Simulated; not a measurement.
**Run report: Au, geometry relaxation (part 2 of 3)**

The same run, continued: Au (Im-3m, 3 atoms in the cell); DFT PBEsol, scalar-relativistic, plane waves, PAW, no spin polarisation; cutoff 420 eV, 14×14×14 k-mesh, Gaussian smearing of 0.1 eV. The structure derives from a Materials Project entry. It belongs to a series of runs on one base structure; here: 0 of 3 Au sites taken by Cu, cell and atoms relaxed.

Geometry of the input (Å; fractional positions):
```
0.0000  0.0000  -3.2421
-3.2421  0.0000  0.0000
1.6211  4.8632  1.6211
Au 0.6667  0.6667  0.3333
Au 0.0000  0.0000  0.0000
Au 0.3333  0.3333  0.6667
```

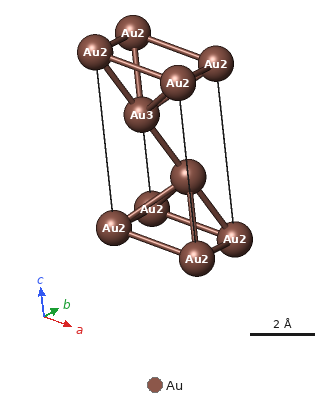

Figure 1. The geometry at step 11 of the log (ball-and-stick view of the cell of the calculation, seen slightly off an axis; atoms are numbered from 1 in the order of the input).

The program's output, continued:
```
SCF iter   1: F=—  HF=-39021.278660 eV  |F-HF|=—  |Δ(HF+E_count)|=         —  Δρ=8.80e-3  dr2=3.92e-2  ethr=6.65e-5  ⟨swp⟩=1.2  Hψ=38798  notcnv=0
preconditioner: auto → Kerker (q_TF=auto, 2.780 Å⁻¹)  [metal: Δε(μ)=0.028 eV  Ē_g=11.326 eV  σ=0.100 eV  W_gap=0.15  n_scr=20 (ndim 8)  ℏωp=29.9 eV  f_vac=0.000  D(μ)=0.78/eV (n_scr^D=2)]
SCF iter   2: F=—  HF=-39021.269133 eV  |F-HF|=—  |Δ(HF+E_count)|=   9.53e-3  Δρ=4.68e-3  dr2=9.78e-3  ethr=6.65e-5  ⟨swp⟩=1.0  Hψ=8540  notcnv=0
SCF iter   3: F=—  HF=-39021.266369 eV  |F-HF|=—  |Δ(HF+E_count)|=   2.76e-3  Δρ=9.60e-4  dr2=2.26e-4  ethr=1.72e-5  ⟨swp⟩=2.0  Hψ=11364  notcnv=0
SCF iter   4: F=—  HF=-39021.266421 eV  |F-HF|=—  |Δ(HF+E_count)|=   5.20e-5  Δρ=1.48e-4  dr2=6.61e-6  ethr=3.97e-7  ⟨swp⟩=2.3  Hψ=13193  notcnv=0
SCF iter   5: F=—  HF=-39021.266399 eV  |F-HF|=—  |Δ(HF+E_count)|=   2.26e-5  Δρ=3.08e-5  dr2=4.37e-7  ethr=1.16e-8  ⟨swp⟩=1.3  Hψ=9078  notcnv=0
SCF iter   6: F=—  HF=-39021.266396 eV  |F-HF|=—  |Δ(HF+E_count)|=   2.90e-6  Δρ=6.99e-6  dr2=2.19e-8  ethr=7.66e-10  ⟨swp⟩=2.2  Hψ=11643  notcnv=0
SCF iter   7: F=—  HF=-39021.266396 eV  |F-HF|=—  |Δ(HF+E_count)|=  3.06e-10  Δρ=1.10e-6  dr2=4.12e-10  ethr=3.85e-11  ⟨swp⟩=2.5  Hψ=13934  notcnv=0
SCF iter   8: F=-39021.266396 eV  HF=-39021.266396 eV  |F-HF|=1.46e-11  |Δ(HF+E_count)|=  1.46e-11  Δρ=1.54e-7  dr2=7.57e-12  ethr=1.00e-12  ⟨swp⟩=5.1  Hψ=34497  notcnv=0
the search or the solves at the SCF's close seem to have found levels that the self-consistency loop had missed (the run counts 2). By its estimate they hold under 1e-12 electrons; where the run keeps them, the occupations were computed again with them
SCF 8 converged in 8 iterations: F = -39021.266396 eV  dr2 = 7.57e-12
relax step   8: F+E_penalty+E_count = -39021.26639582 eV  Δ(F+E_penalty+E_count) = -2.568e-3 eV  max|allowed force component| = 2.244e-29 eV/Å  Δτ_max = 0.0000 Å  P = +0.004 GPa  Ω = 50.919 Å³  energy of the carried Pulay correction = +6.877e-5 eV  (8 SCF iters, accepted)
Crystal: 3 atoms, lattice volume = 50.885 Å³
Basis set: ecut = 420 eV, 975 PW (Γ), exchange–correlation on 48×48×72 points (8 copies of the dense FFT grid, shifted against one another)
iter 1 solved again at ethr=6.74e-8 eV; its pass at ethr=3.10e-3 eV (dr2=3.84e-5 eV) is discarded
SCF iter   1: F=—  HF=-39021.266733 eV  |F-HF|=—  |Δ(HF+E_count)|=         —  Δρ=4.37e-4  dr2=3.92e-5  ethr=6.74e-8  ⟨swp⟩=2.7  Hψ=44124  notcnv=0
preconditioner: auto → Kerker (q_TF=auto, 2.780 Å⁻¹)  [metal: Δε(μ)=0.029 eV  Ē_g=11.381 eV  σ=0.100 eV  W_gap=0.16  n_scr=20 (ndim 8)  ℏωp=29.9 eV  f_vac=0.000  D(μ)=0.72/eV (n_scr^D=2)]
SCF iter   2: F=—  HF=-39021.266695 eV  |F-HF|=—  |Δ(HF+E_count)|=   3.74e-5  Δρ=2.49e-4  dr2=1.39e-5  ethr=6.74e-8  ⟨swp⟩=1.0  Hψ=8540  notcnv=0
SCF iter   3: F=-39021.266691 eV  HF=-39021.266691 eV  |F-HF|=1.87e-8  |Δ(HF+E_count)|=   4.16e-6  Δρ=2.39e-5  dr2=1.11e-7  ethr=2.28e-10  ⟨swp⟩=6.6  Hψ=57283  notcnv=0
SCF 9 converged in 3 iterations: F = -39021.266691 eV  dr2 = 1.11e-7
relax step   9: F+E_penalty+E_count = -39021.26669130 eV  Δ(F+E_penalty+E_count) = -2.955e-4 eV  max|allowed force component| = 5.259e-29 eV/Å  Δτ_max = 0.0000 Å  P = +0.007 GPa  Ω = 50.885 Å³  energy of the carried Pulay correction = +7.926e-5 eV  (3 SCF iters, dr2 threshold 1.30e-7 eV, accepted)
Basis set: ecut = 420 eV, 975 PW (Γ), exchange–correlation on 40×40×90 points (8 copies of the dense FFT grid, shifted against one another)
Initial wavefunctions: pseudopotential atomic-orbital guess (no wavefunctions were taken with the density)
iter 1 solved again at ethr=4.18e-7 eV; its pass at ethr=3.10e-3 eV (dr2=2.38e-4 eV) is discarded
SCF iter   1: F=—  HF=-39021.279076 eV  |F-HF|=—  |Δ(HF+E_count)|=         —  Δρ=3.46e-3  dr2=2.34e-4  ethr=4.18e-7  ⟨swp⟩=2.9  Hψ=48608  notcnv=0
preconditioner: auto → Kerker (q_TF=auto, 2.780 Å⁻¹)  [metal: Δε(μ)=0.030 eV  Ē_g=11.381 eV  σ=0.100 eV  W_gap=0.16  n_scr=20 (ndim 8)  ℏωp=29.9 eV  f_vac=0.000  D(μ)=0.72/eV (n_scr^D=2)]
SCF iter   2: F=—  HF=-39021.283327 eV  |F-HF|=—  |Δ(HF+E_count)|=   4.25e-3  Δρ=1.77e-3  dr2=5.68e-5  ethr=4.11e-7  ⟨swp⟩=2.2  Hψ=10384  notcnv=0
SCF iter   3: F=—  HF=-39021.284735 eV  |F-HF|=—  |Δ(HF+E_count)|=   1.41e-3  Δρ=1.29e-4  dr2=5.51e-7  ethr=9.96e-8  ⟨swp⟩=1.7  Hψ=8891  notcnv=0
SCF iter   4: F=—  HF=-39021.284733 eV  |F-HF|=—  |Δ(HF+E_count)|=   1.52e-6  Δρ=1.36e-5  dr2=1.80e-8  ethr=9.67e-10  ⟨swp⟩=2.1  Hψ=14379  notcnv=0
SCF iter   5: F=—  HF=-39021.284733 eV  |F-HF|=—  |Δ(HF+E_count)|=   5.46e-8  Δρ=1.30e-6  dr2=7.83e-10  ethr=3.15e-11  ⟨swp⟩=2.6  Hψ=14030  notcnv=0
SCF iter   6: F=-39021.284733 eV  HF=-39021.284733 eV  |F-HF|=1.46e-11  |Δ(HF+E_count)|=  8.73e-11  Δρ=3.51e-7  dr2=4.54e-11  ethr=1.00e-12  ⟨swp⟩=5.5  Hψ=35199  notcnv=0
SCF 10 converged in 6 iterations: F = -39021.284733 eV  dr2 = 4.54e-11
relax step  10: F+E_penalty+E_count = -39021.28473325 eV  Δ(F+E_penalty+E_count) = -1.804e-2 eV  max|allowed force component| = 2.372e-27 eV/Å  Δτ_max = 0.0000 Å  P = +0.720 GPa  Ω = 50.885 Å³  stress off target by 2.02e0 GPa  SCF on the basis re-selected at this cell (its energy is not comparable with the rows above)  (6 SCF iters)
basis re-selected at this cell: Δ(F+E_penalty+E_count) = -1.804e-2 eV, ΔP = +0.713 GPa vs the last step (what re-selecting the basis moved, of the pressure what is left beyond the Pulay correction that the steps carried, after the strain that the cell walked since its last selection, with what the two solves' SCF thresholds leave and, on support functions, any second-order correction that the steps lacked; it is no measure of the basis error at this ecutwfc). The dense FFT grid was sized anew with the basis: this SCF ran on 20×20×45 points, the steps before it on 24×24×36, so part of this shift can come from that change (see relax.cell in the input reference). This SCF's stress stands 2.02e0 GPa from its target on what of the cell is left free (relax.cell.stress_tol is 1.50e-1 GPa) and its largest allowed force component is 2.37e-27 eV/Å (relax.f_tol is 1.50e-2 eV/Å): not within both, so this SCF does not close the relaxation
Crystal: 3 atoms, lattice volume = 50.950 Å³
iter 1 solved again at ethr=8.59e-7 eV; its pass at ethr=3.10e-3 eV (dr2=4.90e-4 eV) is discarded
SCF iter   1: F=—  HF=-39021.294584 eV  |F-HF|=—  |Δ(HF+E_count)|=         —  Δρ=1.60e-3  dr2=4.75e-4  ethr=8.59e-7  ⟨swp⟩=1.4  Hψ=45157  notcnv=0
preconditioner: auto → Kerker (q_TF=auto, 2.780 Å⁻¹)  [metal: Δε(μ)=0.039 eV  Ē_g=11.375 eV  σ=0.100 eV  W_gap=0.22  n_scr=20 (ndim 8)  ℏωp=29.9 eV  f_vac=0.000  D(μ)=0.73/eV (n_scr^D=2)]
SCF iter   2: F=—  HF=-39021.294495 eV  |F-HF|=—  |Δ(HF+E_count)|=   8.86e-5  Δρ=9.07e-4  dr2=1.66e-4  ethr=8.34e-7  ⟨swp⟩=1.0  Hψ=8540  notcnv=0
SCF iter   3: F=—  HF=-39021.294447 eV  |F-HF|=—  |Δ(HF+E_count)|=   4.80e-5  Δρ=8.05e-5  dr2=1.64e-6  ethr=2.92e-7  ⟨swp⟩=2.5  Hψ=14410  notcnv=0
SCF iter   4: F=-39021.294447 eV  HF=-39021.294447 eV  |F-HF|=4.92e-9  |Δ(HF+E_count)|=   1.29e-7  Δρ=1.88e-5  dr2=9.19e-8  ethr=5.26e-10  ⟨swp⟩=8.3  Hψ=52986  notcnv=0
SCF 11 converged in 4 iterations: F = -39021.294447 eV  dr2 = 9.19e-8
relax step  11: F+E_penalty+E_count = -39021.29444697 eV  Δ(F+E_penalty+E_count) = -9.714e-3 eV  max|allowed force component| = 1.459e-27 eV/Å  Δτ_max = 0.0000 Å  P = +0.435 GPa  Ω = 50.950 Å³  energy of the carried Pulay correction = -2.900e-5 eV  (4 SCF iters, dr2 threshold 3.00e-7 eV, accepted)
Crystal: 3 atoms, lattice volume = 51.005 Å³
iter 1 solved again at ethr=2.42e-6 eV; its pass at ethr=3.10e-3 eV (dr2=1.38e-3 eV) is discarded
SCF iter   1: F=—  HF=-39021.300665 eV  |F-HF|=—  |Δ(HF+E_count)|=         —  Δρ=2.37e-3  dr2=1.05e-3  ethr=2.42e-6  ⟨swp⟩=2.1  Hψ=43798  notcnv=0
preconditioner: auto → Kerker (q_TF=auto, 2.779 Å⁻¹)  [metal: Δε(μ)=0.024 eV  Ē_g=11.361 eV  σ=0.100 eV  W_gap=0.14  n_scr=20 (ndim 8)  ℏωp=29.9 eV  f_vac=0.000  D(μ)=0.68/eV (n_scr^D=2)]
SCF iter   2: F=—  HF=-39021.300437 eV  |F-HF|=—  |Δ(HF+E_count)|=   2.28e-4  Δρ=1.33e-3  dr2=3.66e-4  ethr=1.83e-6  ⟨swp⟩=1.0  Hψ=8540  notcnv=0
SCF iter   3: F=—  HF=-39021.300322 eV  |F-HF|=—  |Δ(HF+E_count)|=   1.16e-4  Δρ=1.19e-4  dr2=3.93e-6  ethr=6.43e-7  ⟨swp⟩=2.3  Hψ=14467  notcnv=0
SCF iter   4: F=—  HF=-39021.300320 eV  |F-HF|=—  |Δ(HF+E_count)|=   1.70e-6  Δρ=2.34e-5  dr2=1.38e-7  ethr=5.26e-10  ⟨swp⟩=9.6  Hψ=55524  notcnv=0
SCF iter   5: F=-39021.300320 eV  HF=-39021.300320 eV  |F-HF|=3.02e-9  |Δ(HF+E_count)|=   1.29e-8  Δρ=5.35e-6  dr2=5.96e-9  ethr=2.43e-10  ⟨swp⟩=5.1  Hψ=49696  notcnv=0
SCF 12 converged in 5 iterations: F = -39021.300320 eV  dr2 = 5.96e-9
relax step  12: F+E_penalty+E_count = -39021.30032010 eV  Δ(F+E_penalty+E_count) = -5.873e-3 eV  max|allowed force component| = 4.698e-28 eV/Å  Δτ_max = 0.0000 Å  P = +0.165 GPa  Ω = 51.005 Å³  energy of the carried Pulay correction = -5.857e-5 eV  (5 SCF iters, dr2 threshold 3.00e-7 eV, accepted)
Crystal: 3 atoms, lattice volume = 51.036 Å³
Basis set: ecut = 420 eV, 977 PW (Γ), exchange–correlation on 40×40×90 points (8 copies of the dense FFT grid, shifted against one another)
iter 1 solved again at ethr=2.60e-7 eV; its pass at ethr=3.10e-3 eV (dr2=1.48e-4 eV) is discarded
SCF iter   1: F=—  HF=-39021.300906 eV  |F-HF|=—  |Δ(HF+E_count)|=         —  Δρ=9.01e-4  dr2=1.48e-4  ethr=2.60e-7  ⟨swp⟩=2.2  Hψ=44347  notcnv=0
preconditioner: auto → Kerker (q_TF=auto, 2.779 Å⁻¹)  [metal: Δε(μ)=0.021 eV  Ē_g=11.354 eV  σ=0.100 eV  W_gap=0.12  n_scr=20 (ndim 8)  ℏωp=29.9 eV  f_vac=0.000  D(μ)=0.68/eV (n_scr^D=2)]
SCF iter   2: F=—  HF=-39021.300870 eV  |F-HF|=—  |Δ(HF+E_count)|=   3.66e-5  Δρ=5.07e-4  dr2=5.26e-5  ethr=2.60e-7  ⟨swp⟩=1.0  Hψ=8540  notcnv=0
SCF iter   3: F=—  HF=-39021.300853 eV  |F-HF|=—  |Δ(HF+E_count)|=   1.70e-5  Δρ=4.65e-5  dr2=4.55e-7  ethr=9.23e-8  ⟨swp⟩=2.6  Hψ=14473  notcnv=0
SCF iter   4: F=-39021.300853 eV  HF=-39021.300853 eV  |F-HF|=2.86e-9  |Δ(HF+E_count)|=   6.02e-8  Δρ=6.53e-6  dr2=1.61e-8  ethr=5.26e-10  ⟨swp⟩=8.1  Hψ=48972  notcnv=0
SCF 13 converged in 4 iterations: F = -39021.300853 eV  dr2 = 1.61e-8
relax step  13: F+E_penalty+E_count = -39021.30085291 eV  Δ(F+E_penalty+E_count) = -5.328e-4 eV  max|allowed force component| = 7.433e-29 eV/Å  Δτ_max = 0.0000 Å  P = +0.017 GPa  Ω = 51.036 Å³  energy of the carried Pulay correction = -7.274e-5 eV  (4 SCF iters, dr2 threshold 3.00e-7 eV, accepted)
iter 1 solved again at ethr=3.79e-9 eV; its pass at ethr=3.10e-3 eV (dr2=2.16e-6 eV) is discarded
SCF iter   1: F=—  HF=-39021.300888 eV  |F-HF|=—  |Δ(HF+E_count)|=         —  Δρ=2.91e-4  dr2=1.69e-6  ethr=3.79e-9  ⟨swp⟩=4.1  Hψ=56516  notcnv=0
preconditioner: auto → Kerker (q_TF=auto, 2.779 Å⁻¹)  [metal: Δε(μ)=0.018 eV  Ē_g=11.354 eV  σ=0.100 eV  W_gap=0.10  n_scr=20 (ndim 8)  ℏωp=29.9 eV  f_vac=0.000  D(μ)=0.68/eV (n_scr^D=2)]
SCF iter   2: F=—  HF=-39021.300905 eV  |F-HF|=—  |Δ(HF+E_count)|=   1.65e-5  Δρ=1.48e-4  dr2=4.45e-7  ethr=2.97e-9  ⟨swp⟩=1.0  Hψ=8540  notcnv=0
SCF iter   3: F=—  HF=-39021.300913 eV  |F-HF|=—  |Δ(HF+E_count)|=   8.30e-6  Δρ=2.70e-6  dr2=1.23e-9  ethr=7.81e-10  ⟨swp⟩=2.5  Hψ=15316  notcnv=0
SCF iter   4: F=-39021.300913 eV  HF=-39021.300913 eV  |F-HF|=2.91e-11  |Δ(HF+E_count)|=   1.17e-9  Δρ=4.76e-7  dr2=5.71e-11  ethr=1.00e-12  ⟨swp⟩=6.4  Hψ=40548  notcnv=0
SCF 14 converged in 4 iterations: F = -39021.300913 eV  dr2 = 5.71e-11
relax step  14: F+E_penalty+E_count = -39021.30091317 eV  Δ(F+E_penalty+E_count) = -6.026e-5 eV  max|allowed force component| = 1.620e-28 eV/Å  Δτ_max = 0.0000 Å  P = +0.018 GPa  Ω = 51.036 Å³  stress off target by 6.20e-2 GPa  SCF on the basis re-selected at this cell (its energy is not comparable with the rows above)  (4 SCF iters)
```

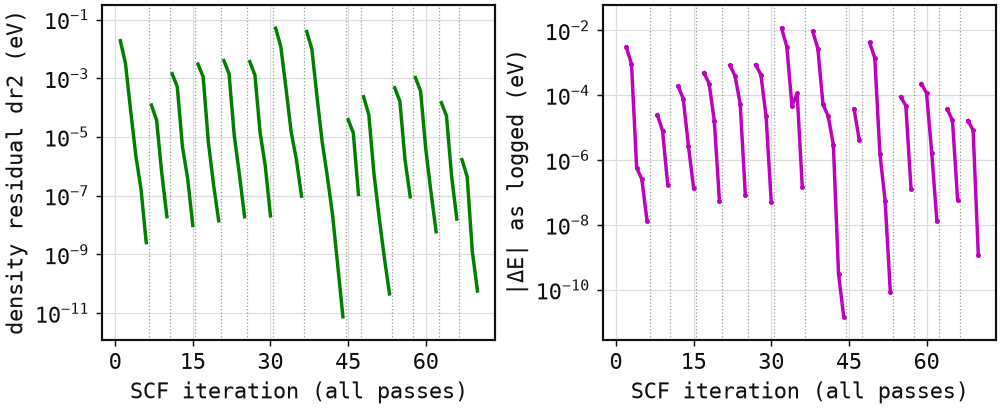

Figure 2. Convergence of the self-consistent field: density residual dr2 and size of the energy change against the SCF iteration. The dotted lines part the SCF passes of the relaxation: geometry steps, rejected trials and re-solves on a re-selected basis. The 14 passes take 3 to 8 iterations each, 70 in all.

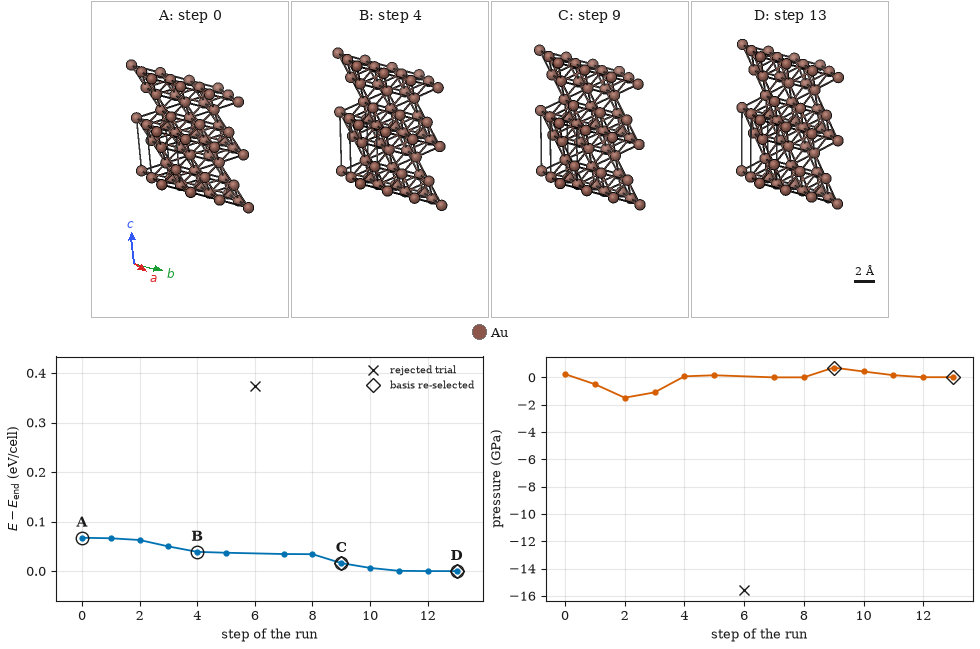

Figure 3. Frames of the relaxation (ball-and-stick view of the cell of the calculation, repeated 2 × 3 × 2, seen slightly off an axis) above the curves, on which the letters mark them (the first geometry is step 0 here and step 1 in the log).

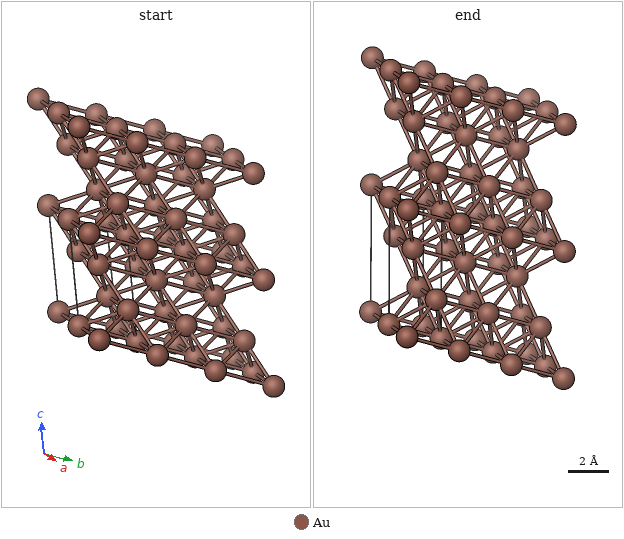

Figure 4. Before (left) and after (right) the relaxation, at one scale (ball-and-stick view of the cell of the calculation, repeated 2 × 3 × 2, seen slightly off an axis). The atoms keep their places relative to the cell (all moves are under 0.005 Å). The volume changes by −0.2 %, with a = b 3.242 → 2.907 Å (−10.3 %), c 5.376 → 6.380 Å (+18.7 %), α 107.5° → 103.2°, β 107.5° → 103.2°. Among the contacts that change: Au1–Au1 3.242 → 2.907 Å, Au1–Au2 2.808 → 2.877 Å. The space group (tolerance 0.01 Å) goes from Im-3m (No. 229) to I4/mmm (No. 139). The energy falls by 67.3 meV per cell of the calculation in 11 geometry steps. All forces vanish by symmetry, so only the cell relaxes. The pressure goes from 0.24 to 0.02 GPa. The line search rejected the trial step at point 6 (counted from 0) and went back. The energy change given includes the shifts at the re-selections in mid-walk, which come without any move. A last SCF at the same geometry on a re-selected plane-wave basis shifts the energy by −0.1 meV per cell of the calculation. (Atoms are counted from 1 in the order of the input.)

The PBEsol cell relaxation behind this (3 atoms in its input) took 3.6 min of wall time on one thread of Intel Xeon Platinum 8488C (Sapphire Rapids), with a peak memory of 0.6 GiB. Command: `dft run input.yaml --threads 1 --pin off --max-ram 2560MiB --backend cpu --events-out ev --progress --plain --runs-dir out`. The host was shared, and the program was a development build.
